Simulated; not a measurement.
Consider AlNi.

The calculation's input:

```
crystal:
  lattice:
    - [2.0213280871, -2.0213497883, 0.0]
    - [2.0213280871, 2.0213497883, 0.0]
    - [0.0, 0.0, 2.8694088109]
  atoms:
    - { symbol: Al, position: [0.0, -0.0349820986, 0.0] }
    - { symbol: Ni, position: [0.5, 0.5160813795, 0.5] }
basis:
  ecutwfc: 420
kpoints:
  mp_grid: { grid: [20, 20, 20] }
hamiltonian:
  xc: pbesol
scf:
  occupations: { method: gaussian, width: 0.15 }
output:
  forces: true
  stress: true
  eigenvalues: true
  write_density: true
  write_potential: true
  elf: true
  volumetric_format: npy
```

Launched as:

```sh
dft run input.yaml --threads 2 --pin off --max-ram 5120MiB --backend cpu --events-out ev --progress --plain --runs-dir out
```

Below, planes, directions and counts refer to the standardised cell (a = 2.87 Å, b = 2.86 Å, c = 2.86 Å, α = 90.00°, β = 90.00°, γ = 90.00°).

Space group Pmm2 (the run itself found Pm); a cell that goes back to a database of computed crystals (as listed there, or changed since), not necessarily the ambient phase; not relaxed (largest force 0.9 eV/Å); computed without spin polarisation.

Method: DFT PBEsol, scalar-relativistic, plane waves, PAW.

**What will maps of the valence pseudo-density and electron localisation function show?**

Al–Ni (2.40 Å): ρ is about 0.35 e/Å³ halfway; the ELF is about 0.40 at the midpoint.
Al–Ni (2.57 Å): ρ at the midpoint is about 0.27 e/Å³; the ELF is about 0.40 at the midpoint.

**Does the calculation make it a metal, or give it a gap?**

It is gapless in this calculation (a metal or semimetal).

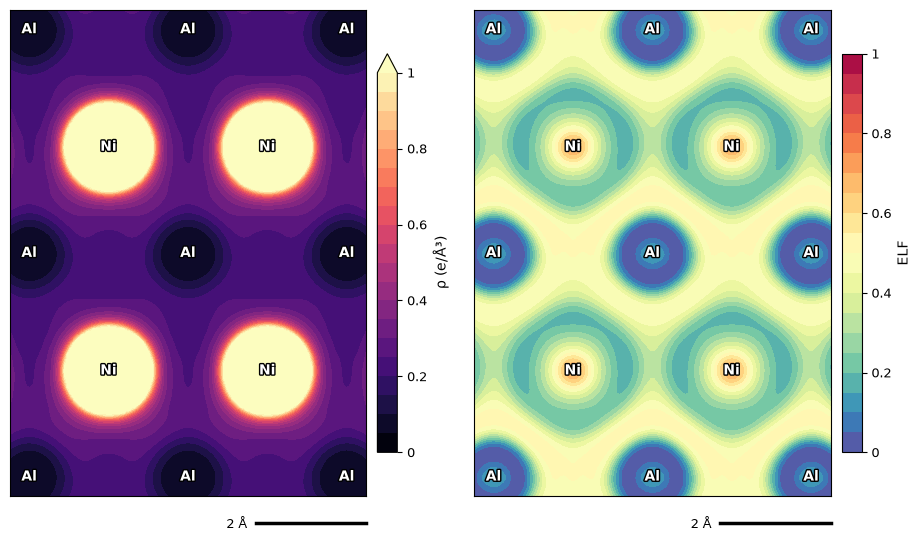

Computed valence pseudo-density and electron localisation function on the (011) plane of the standardised cell, in this order. 

Core electrons are frozen (PAW), and the valence fields are smoothed inside the atomic spheres.

The PBEsol single point behind this (2 atoms in its input) took 35 s on 2 threads of Arm Neoverse V2, with a peak memory of 1.1 GiB. The host was shared, so the time is rough. The program was a development build.
